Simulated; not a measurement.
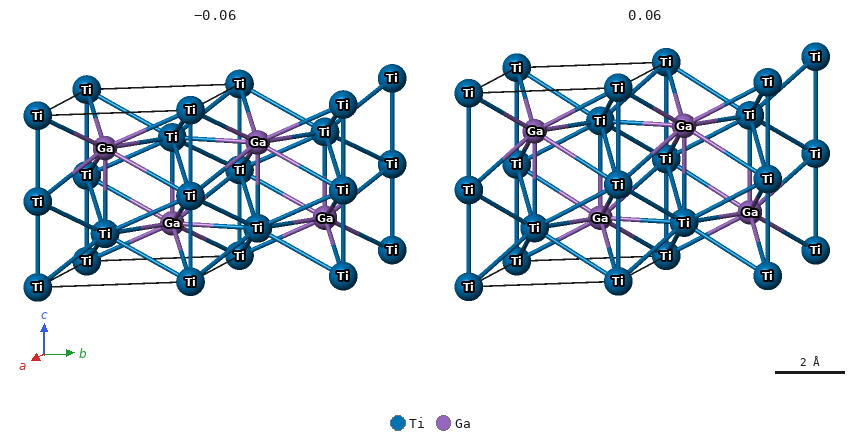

Solid Ti2Ga (set up in P6_3/mmc), under uniaxial strain along c (a, b relaxed, atoms fixed by symmetry), with energies (extrapolated to zero smearing) counted from the relaxed crystal, which is the row at zero. The picture shows the first and the last member. The picture is a ball-and-stick view of the cell of the calculation, repeated 1 × 2 × 1 with one cell outlined, seen slightly off an axis.

Computed with an electronic-structure code: DFT PBEsol, scalar-relativistic, plane waves, PAW. (plane-wave cutoff 420 eV; k-point mesh 12 × 12 × 8; occupations gaussian; smearing width 0.1 eV; no spin polarisation; force threshold 0.008 eV/Å)

```tsv
strain	energy (meV/atom)	a (Å)	c (Å)
−0.06	43.69	4.527	5.063
−0.04	18.25	4.511	5.171
−0.02	4.48	4.492	5.279
0.0	0.00	4.475	5.386
0.02	3.79	4.459	5.494
0.04	?	?	?
0.06	32.23	4.431	5.710
```

Q: Estimate the missing row from the others, and compare with the calculation.

A: A parabola through three neighbouring rows (0.0, 0.02, 0.06) gives, with Lagrange weights, (−0.3333)(0.00) + (1.0000)(3.79) + (0.3333)(32.23) = 14.53 meV/atom. The calculation gives 14.84 meV/atom (a = 4.444 Å, c = 5.602 Å). The estimate is 0.31 meV/atom too low. From the first member to the last: Ti–Ti 2.532 → 2.855 Å, Ga–Ti 2.532 → 2.855 Å, Ga–Ti 2.614 → 2.558 Å.

The whole series:

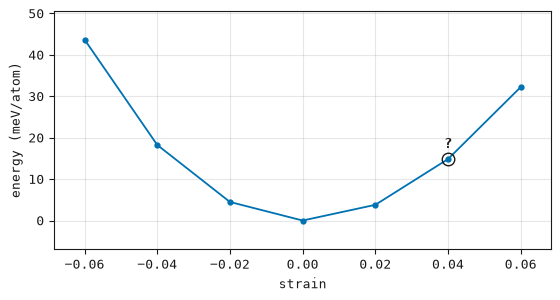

Each member starts from this one structure; whether another phase lies lower wasn't checked.

Wall-clock times with 6 atoms in the input, where recorded: PBEsol single point, 14 s; PBEsol cell relaxation (6 runs), 2.4 to 2.6 min each. They ran on one thread of Intel Xeon Platinum 8488C (Sapphire Rapids). Launch command: `dft run input.yaml --threads 1 --pin off --max-ram 2560MiB --backend cpu --events-out ev --progress --plain --runs-dir out`. Each time covers all that its run computed. The hosts were shared, and the program was a development build.
